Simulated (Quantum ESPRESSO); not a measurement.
System: BaTiO₃, space group P4mm (No. 99).

Input file:
```
&CONTROL
  calculation = 'scf'
  prefix = 'pwscf'
  outdir = './tmp'
  pseudo_dir = './pseudo'
  tprnfor = .true.
  tstress = .true.
  disk_io = 'nowf'
/
&SYSTEM
  ibrav = 0
  nat = 5
  ntyp = 3
  ecutwfc = 45
  ecutrho = 360
  nbnd = 28
  occupations = 'smearing'
  smearing = 'fd'
  degauss = 0.00367493
/
&ELECTRONS
  conv_thr = 1d-09
  electron_maxstep = 120
  mixing_beta = 0.5
/
ATOMIC_SPECIES
Ba   137.3270 ba_lda_v1.uspp.F.UPF
Ti    47.8670 ti_lda_v1.4.uspp.F.UPF
O     15.9990 o_lda_v1.2.uspp.F.UPF
CELL_PARAMETERS angstrom
   3.9998000000    0.0000000000    0.0000000000
   0.0000000000    3.9998000000    0.0000000000
   0.0000000000    0.0000000000    4.0180000000
ATOMIC_POSITIONS crystal
Ba     0.0000000000    0.0000000000    0.0000000000
Ti     0.5000000000    0.5000000000    0.4900000000
O      0.0000000000    0.5000000000    0.5170000000
O      0.5000000000    0.0000000000    0.5170000000
O      0.5000000000    0.5000000000    0.0190000000
K_POINTS automatic
7 7 7 0 0 0
```

Run as:
```bash
OMP_NUM_THREADS=1 mpirun -n 2 pw.x -nk 2 -in pw.in > pw.out
```

How it was computed, with Quantum ESPRESSO 7.5: plane-wave DFT, no spin polarisation; energies at scaled volumes of the given cell, shape and fractions fixed, counted from the fit's minimum, third-order Birch-Murnaghan fit. Level: LDA.

- k mesh: 7×7×7
- occupations: Fermi–Dirac
- smearing width: 0.05 eV
- potentials: GBRV 1.5 LDA
- wave cutoff: 612.3 eV
- density cutoff: 4898 eV

What does the calculation give for the energy and pressure against volume? The volume takes the values 12.08, 12.34, 12.60, 12.86, 13.11, 13.37, 13.63 Å³/atom.

A third-order Birch–Murnaghan fit gives V0 = 12.34 Å³/atom, B0 = 193 GPa and B′ = 4.5. The energy is 3.36 meV/atom at volume 12.08 Å³/atom and 67.33 meV/atom at 13.63 Å³/atom; the lowest computed point is at volume 12.34 Å³/atom (0.01 meV/atom), and no other minimum shows. The pressure falls from 4.10 GPa at volume 12.08 Å³/atom to −15.44 GPa at 13.63 Å³/atom, and changes sign near 12.33 Å³/atom.

```csv
volume (Å³/atom),energy (meV/atom),pressure (GPa)
12.08,3.36,4.10
12.34,0.01,-0.16
12.60,3.11,-3.96
12.86,12.00,-7.34
13.11,26.03,-10.36
13.37,44.64,-13.05
13.63,67.33,-15.44
```

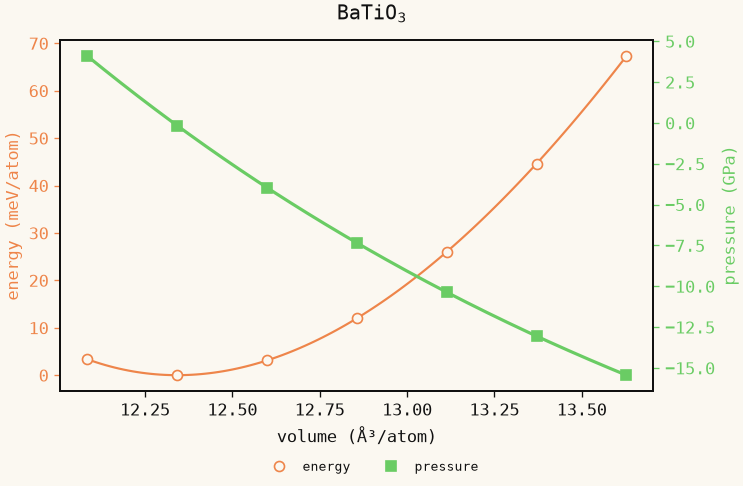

Keep in mind: the atomic fractions, and in a volume scan the shape, are frozen while scaling, which makes layered, chain and framework solids too stiff.

The LDA equation of state behind this (5 atoms in its input) needed 2.3 min on 2 MPI ranks of Intel Xeon 6975P-C (Granite Rapids). The host was shared with other jobs.
